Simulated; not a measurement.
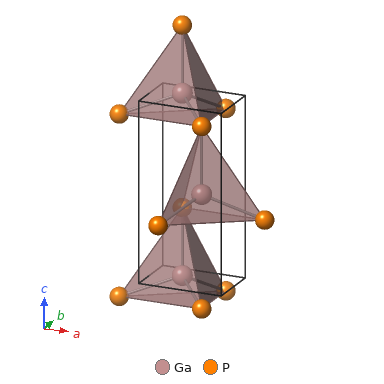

System: GaP, space group P6_3mc (No. 186). The picture shows the conventional cell.

Structure:
```
Ga P
1.0
     3.69643    0.00000    0.00000
    -1.84821    3.20120    0.00000
     0.00000    0.00000    6.11435
Ga P
2 2
Direct
  0.66667 0.33333 0.50068
  0.33333 0.66667 0.00068
  0.66667 0.33333 0.87332
  0.33333 0.66667 0.37332
```

Method: optical phonons of an insulator on the approach to the zone centre along x, y and z with the field of polar modes, imaginary frequencies are negative; plane waves with PAW datasets. Level: PBE, no spin polarisation.

wave cutoff 420 eV; k mesh 12×12×6; occupations fixed; pressure 15 GPa.

What does the calculation give for the polar optical modes, transverse and longitudinal, for each direction of approach to the zone centre?

Along x the polar lines lie at 408.6, 409.2, 435.5 cm⁻¹; along y the polar lines lie at 408.6, 409.2, 435.5 cm⁻¹; along z the polar lines lie at 408.6, 439.4 cm⁻¹ (lines above 2 % of the strongest).

```csv
at,frequency (cm⁻¹),degeneracy,dipole strength ((D/Å)²/amu)
x,56.4,2,0
x,250.8,1,0
x,406.4,2,0
x,408.6,1,7.37
x,409.2,1,8.72
x,426.1,1,0
x,435.5,1,7.37
y,56.4,2,0
y,250.8,1,0
y,406.4,2,0
y,408.6,1,7.37
y,409.2,1,8.72
y,426.1,1,0
y,435.5,1,7.37
z,56.4,2,0
z,250.8,1,0
z,406.4,2,0
z,408.6,2,14.7
z,426.1,1,0
z,439.4,1,8.72
```

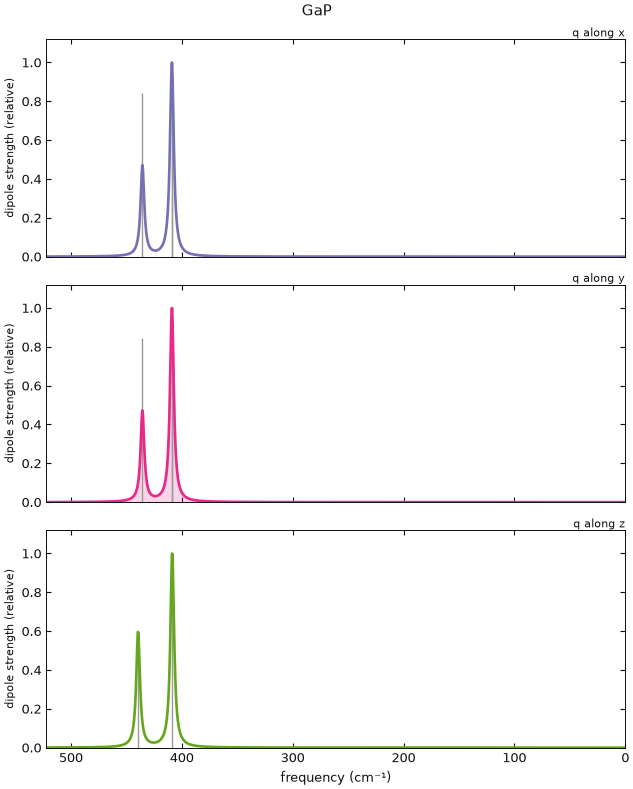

Lines are broadened by Lorentzians of 4 cm⁻¹ full width; each panel is scaled to its strongest line.

Keep in mind: response not fully shown to be converged on the k mesh.

Time and hardware: the PBE phonon run behind this took 5.5 min (wall time) on one thread of Intel Xeon Platinum 8488C (Sapphire Rapids), with a peak memory of 1.9 GiB. Launch command: `dft run input.yaml --threads 1 --pin off --max-ram 3072MiB --backend cpu --events-out ev --progress --plain --runs-dir out`. The host was shared, so the time is rough. The program was a development build.
